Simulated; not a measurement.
**Band-structure calculation, with input and output: LiHF2 (part 2 of 2)**

LiHF2 (P-1, 4 atoms in the cell); DFT, HSE06, plane waves, PAW, no spin polarisation; cutoff 420 eV, 8×8×4 k-mesh, fixed occupations. The structure derives from a Materials Project entry. The geometry comes from this level: r2scan-rvv10 (a point of a series of strains). It belongs to a series of runs on one base structure; here: shear_xy strain +4.0%.

Geometry of the input (Å; fractional positions):
```
2.4998  -1.4170  -0.2570
2.5585  1.5182  -0.2570
-2.9272  -0.0585  4.6846
Li 0.0000  0.0000  0.0000
H  -0.0000  -0.0000  0.5000
F  0.1702  0.1759  0.7598
F  0.8298  0.8241  0.2402
```

### Output, continued
```
--- Forces (eV/Å), atoms counted from 1 ---
  atom   1  Li     0.00000000     0.00000000     0.00000000
  atom   2  H      0.00000000     0.00000000     0.00000000
  atom   3  F     -0.02316808    -0.00992533    -0.22623018
  atom   4  F      0.02316808     0.00992533     0.22623018
  max |Σ_I F_I| component: 0.00e0 eV/Å
--- Stress (GPa, compression-positive) ---
        2.500377      -1.137169      -0.288846
       -1.137167       2.446772       0.164384
       -0.288844       0.164388      -0.231642
  P = ⅓ Tr σ = 1.5718 GPa (15.718 kbar)
--- Band table (eV; the first three rows and the last of 132) ---
  k-point 0: bands = ["-45.0021", "-25.2438", "-23.7261", "-8.4901", "-3.0345", "-2.9356", "-2.8155", "-2.7272", "-2.6166", "8.2040", "13.0983", "17.3956", "18.9057", "20.1794"]
  k-point 1: bands = ["-45.0020", "-25.1317", "-23.8845", "-7.9924", "-3.3504", "-3.1555", "-3.0569", "-2.6832", "-2.5950", "8.7173", "12.5981", "17.1683", "19.9323", "20.1452"]
  k-point 2: bands = ["-45.0019", "-24.9838", "-24.0779", "-7.3132", "-4.2327", "-3.2326", "-3.1328", "-2.6007", "-2.5133", "9.1758", "12.4580", "16.3255", "19.7472", "20.4314"]
  k-point 131: bands = ["-44.9703", "-24.8990", "-23.5762", "-7.9571", "-5.1601", "-4.1077", "-3.3312", "-3.2175", "-2.8813", "11.8107", "13.8686", "16.6141", "18.3053", "18.8080"]
```

### File rho_z.tsv
```
# z_ang	rho[e/angstrom^3]
# format = dft-planar-average/11
# lattice	2.499766003	-1.417036507	-0.256957951
# lattice	2.558470758	1.518201243	-0.256957951
# lattice	-2.927192587	-0.058543852	4.684573307
# sites	4
# site	3	0.000000000	0.000000000	0.000000000
# site	1	-1.463596293	-0.029271926	2.342286654
# site	9	-1.348400340	-0.018573272	3.470287301
# site	9	3.479444514	0.061194155	0.700370104
0.000000	5.382711e-1
0.138106	5.007532e-1
0.276211	4.140612e-1
0.414317	3.363022e-1
0.552423	3.236813e-1
0.690529	4.081769e-1
0.828634	5.866494e-1
0.966740	8.222401e-1
1.104846	1.052127e0
1.242952	1.198709e0
1.381057	1.203788e0
1.519163	1.069103e0
1.657269	8.513685e-1
1.795375	6.203245e-1
1.933480	4.276138e-1
2.071586	2.937800e-1
2.209692	2.101619e-1
2.347798	1.594496e-1
2.485903	1.316445e-1
2.624009	1.201955e-1
2.762115	1.176058e-1
2.900220	1.201955e-1
3.038326	1.316445e-1
3.176432	1.594496e-1
3.314538	2.101619e-1
3.452643	2.937800e-1
3.590749	4.276138e-1
3.728855	6.203245e-1
3.866961	8.513685e-1
4.005066	1.069103e0
4.143172	1.203788e0
4.281278	1.198709e0
4.419384	1.052127e0
4.557489	8.222401e-1
4.695595	5.866494e-1
4.833701	4.081769e-1
4.971806	3.236813e-1
5.109912	3.363022e-1
5.248018	4.140612e-1
5.386124	5.007532e-1
```

### File v_z.tsv
```
# z_ang	v_es[eV]	v_tot[eV]
# format = dft-planar-average/11
# xc	hse06
# density_cutoff_ev	1680
# datasets	Li=:simpson_from_first_knot:soft:fock	H=:simpson_from_first_knot:soft:fock	F=:simpson_from_first_knot:soft:fock:shift=0
# lattice	2.499766003	-1.417036507	-0.256957951
# lattice	2.558470758	1.518201243	-0.256957951
# lattice	-2.927192587	-0.058543852	4.684573307
# sites	4
# site	3	0.000000000	0.000000000	0.000000000
# site	1	-1.463596293	-0.029271926	2.342286654
# site	9	-1.348400340	-0.018573272	3.470287301
# site	9	3.479444514	0.061194155	0.700370104
0.000000	-1.696200e-1	-6.754885e0
0.138106	1.450403e-2	-6.602472e0
0.276211	5.931952e-1	-6.144679e0
0.414317	1.292735e0	-5.682953e0
0.552423	1.381359e0	-5.945332e0
0.690529	9.276141e-1	-6.829063e0
0.828634	3.480463e-1	-7.838912e0
0.966740	-3.009362e-1	-8.858670e0
1.104846	-8.556438e-1	-9.707322e0
1.242952	-1.043787e0	-1.006295e1
1.381057	-8.640541e-1	-9.868884e0
1.519163	-3.365052e-1	-9.147174e0
1.657269	6.168848e-1	-7.848637e0
1.795375	1.905251e0	-6.090830e0
1.933480	3.336665e0	-4.090741e0
2.071586	4.694367e0	-2.113326e0
2.209692	5.455952e0	-7.605862e-1
2.347798	5.007948e0	-7.008595e-1
2.485903	4.044723e0	-1.278858e0
2.624009	3.267727e0	-1.840680e0
2.762115	2.911274e0	-2.137109e0
2.900220	3.267727e0	-1.840680e0
3.038326	4.044723e0	-1.278858e0
3.176432	5.007948e0	-7.008595e-1
3.314538	5.455952e0	-7.605862e-1
3.452643	4.694367e0	-2.113326e0
3.590749	3.336665e0	-4.090741e0
3.728855	1.905251e0	-6.090830e0
3.866961	6.168848e-1	-7.848637e0
4.005066	-3.365052e-1	-9.147174e0
4.143172	-8.640541e-1	-9.868884e0
4.281278	-1.043787e0	-1.006295e1
4.419384	-8.556438e-1	-9.707322e0
4.557489	-3.009362e-1	-8.858670e0
4.695595	3.480463e-1	-7.838912e0
4.833701	9.276141e-1	-6.829063e0
4.971806	1.381359e0	-5.945332e0
5.109912	1.292735e0	-5.682953e0
5.248018	5.931952e-1	-6.144679e0
5.386124	1.450403e-2	-6.602472e0
```

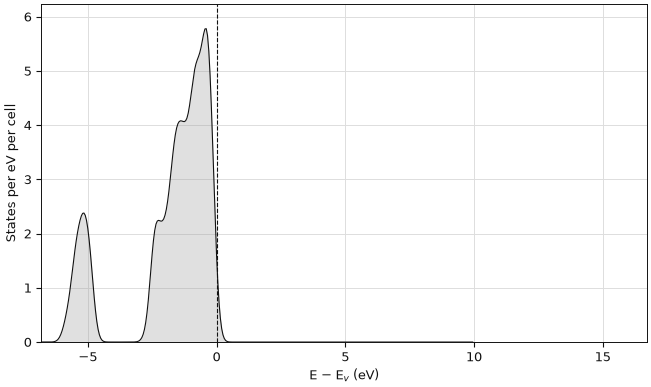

**Figure 1.** Density of states (the curve is built from the levels of the k mesh with Gaussians 0.4 eV wide, which also blur the band edges), with energies from the valence-band top. There is a gap of 10.72 eV on the k-point mesh. Small ripples come from the finite k-point mesh.

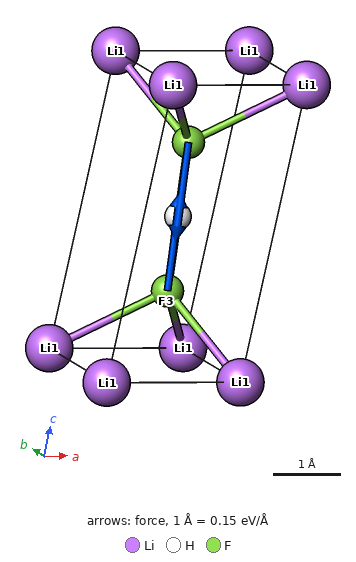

**Figure 2.** Forces on the atoms as blue arrows (ball-and-stick view of the reduced cell, seen at an oblique angle; atoms are numbered from 1 in the order of the input). The largest act on F3, F4 (0.23 eV/Å). The geometry is not a stationary point of this energy.

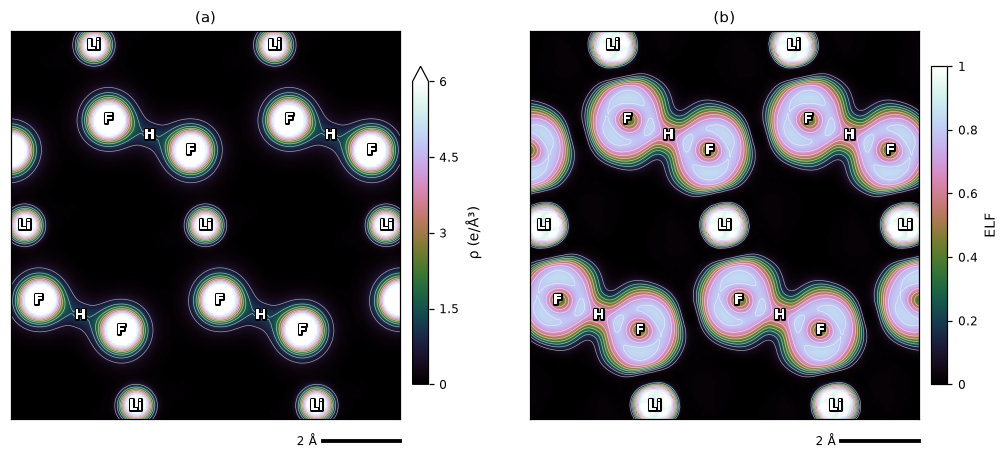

**Figure 3.** (a) valence charge density (pseudo); (b) ELF on the (11̄0) plane of the conventional cell. Atoms in the plane: Li, H and F. Li–F (1.97 Å): ρ is about 0.28 e/Å³ halfway; the ELF is about 0.45 at the midpoint. Away from the nuclei the density in this plane falls to 0.01 e/Å³ at its lowest. The strong features right at Li lie inside the PAW spheres (semicore, d or f shells) and say nothing about bonding. The fields are those of the smooth PAW valence density.

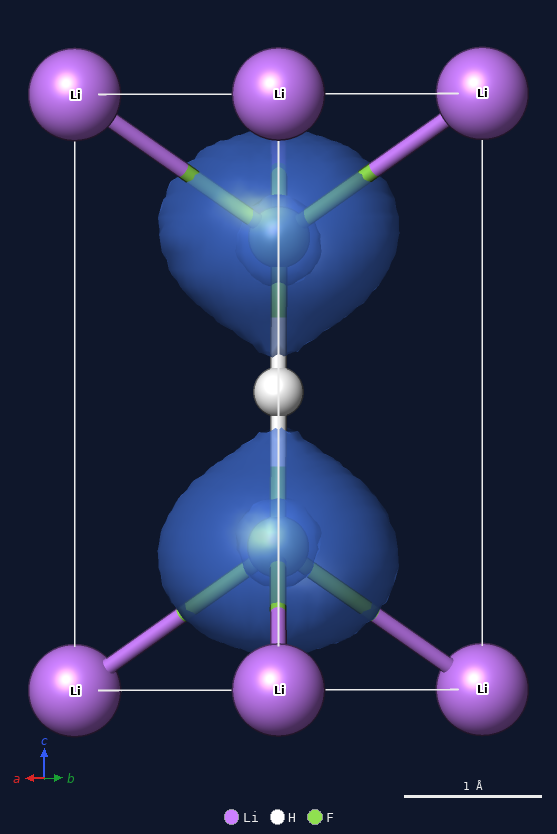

**Figure 4.** Isosurface of the ELF at 0.7 (blue), seen along [110]. Core shells and regions of very low density are left out. Sticks mark near contacts. The outline is the cell set on symmetry axes. Along the contacts the grid gives the following. Li–F (1.97 Å): the ELF is about 0.45 at the midpoint.

Time and hardware: the HSE06 single point behind this (4 atoms in its input) needed 55 s of wall time on 4 threads of Intel Xeon Platinum 8375C (Ice Lake), with a peak memory of 1.8 GiB. The command was `dft run input.yaml --threads 4 --pin off --max-ram 4608MiB --backend cpu --events-out ev --progress --plain --runs-dir out`. The host was shared, so the time is rough. The program was a development build.
